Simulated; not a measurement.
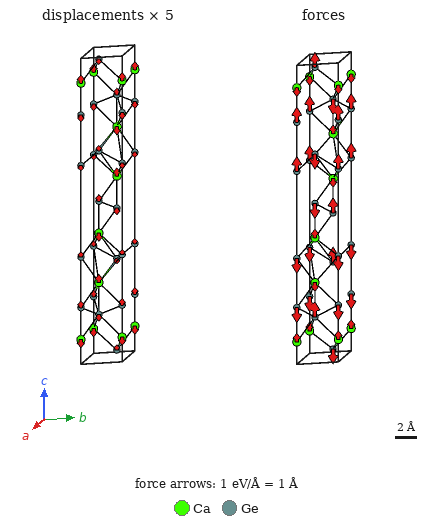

Left: crystalline CaGe$_{2}$ (set up in R-3m) in its unrelaxed database cell, with red arrows for the displacements applied to it (without the part that the change of the cell carries along). Right: the displaced structure with the computed forces. Besides, the cell is strained by −2.2 % along c and +0.8 % across it (volume −0.8 %). The picture is a ball-and-stick view of the conventional cell (3 times the calculation's cell), seen slightly off an axis. Lengths and directions refer to the drawn axes.

Theory: DFT PBEsol, scalar-relativistic, plane waves, PAW. Settings: plane-wave cutoff 420 eV; k-point mesh 12 × 12 × 12; occupations gaussian; smearing width 0.1 eV; no spin polarisation.

Where do the forces point?

Atoms are displaced by up to 0.18 Å (root mean square over those that move 0.15 Å) relative to the cell. No relaxation follows. The energy rises by 96.6 meV per atom. The pressure goes from −2.5 to −2.6 GPa. The principal stresses (compression positive) are −5.0 GPa along c and −1.4 GPa across it. The largest forces, 1.6 eV/Å, act on 4 Ge atoms of the calculation's cell. The forces mostly point back along the displacements (cosine −0.93). It is metallic before and after. Near-neighbour distances before and after: Ca–Ge 3.181 → 3.429 Å, Ca–Ge 3.036 → 2.850 Å, Ge–Ge 2.596 → 2.735 Å, Ge–Ge 2.561 → 2.666 Å. The space group stays R-3m (No. 166).

Run times: of two timed runs behind this (PBEsol single point; inputs of 6 atoms), the shorter took 64 s of wall time and the longer 74 s, on one thread (processor not recorded). The program was a development build.
